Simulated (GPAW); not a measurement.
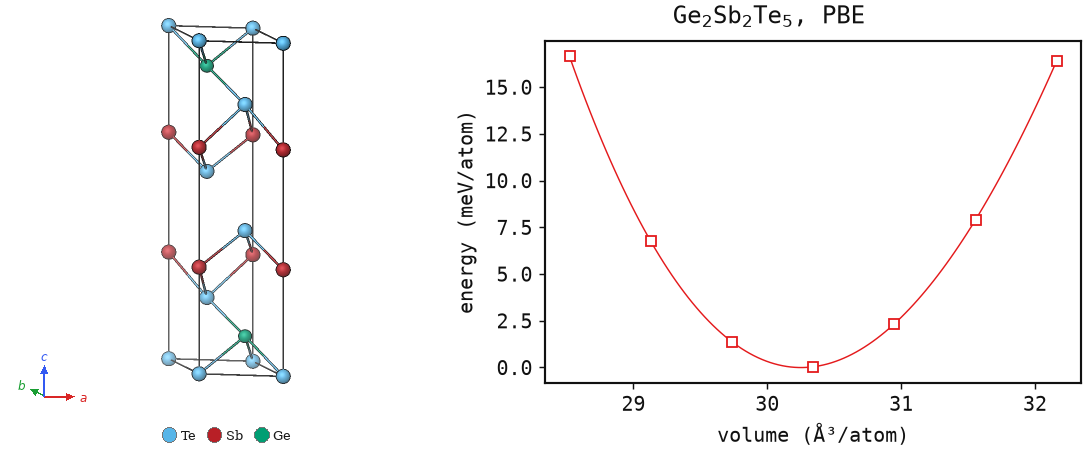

The figure shows the energy against volume for Ge₂Sb₂Te₅, space group P-3m1 (No. 164). The conventional cell is drawn beside the plot.

Structure:
```
Te Sb Ge
1.0
     4.29406    0.00000    0.00000
    -2.14703    3.71877    0.00000
     0.00000    0.00000   17.10135
Te Sb Ge
5 2 2
Direct
  0.66667 0.33333 0.41989
  0.33333 0.66667 0.58011
  0.33333 0.66667 0.20154
  0.66667 0.33333 0.79846
  0.00000 0.00000 0.00000
  0.00000 0.00000 0.32007
  0.00000 0.00000 0.67993
  0.66667 0.33333 0.10290
  0.33333 0.66667 0.89711
```

Computed with GPAW 26.7.0: PAW DFT in plane waves, on a grid or in atomic orbitals, no spin polarisation; energies at scaled volumes of the given cell, shape and fractions fixed, counted from the fit's minimum, third-order Birch-Murnaghan fit. Level: PBE.

- k mesh: 5×5×1
- occupations: Fermi–Dirac
- smearing width: 0.05 eV
- potentials: GPAW PAW data sets (gpaw data 1.2.1)
- wave cutoff: 600 eV
- program settings: basis pw

From this curve and the settings, what does the calculation give for the pressure at the same points?

The pressure falls from 3.23 GPa at volume 28.52 Å³/atom to −2.62 GPa at 32.16 Å³/atom, and changes sign near 30.25 Å³/atom.

| volume (Å³/atom) | pressure (GPa) |
| --- | --- |
| 28.52 | 3.23 |
| 29.13 | 1.98 |
| 29.74 | 0.85 |
| 30.34 | −0.16 |
| 30.95 | −1.07 |
| 31.56 | −1.89 |
| 32.16 | −2.62 |

Note: the atomic fractions, and in a volume scan the shape, are frozen while scaling, which makes layered, chain and framework solids too stiff.

The PBE equation of state behind this (9 atoms in its input) took 6.2 min of wall time on one thread of Arm Neoverse V2. The host was shared with other jobs, which can slow a run.
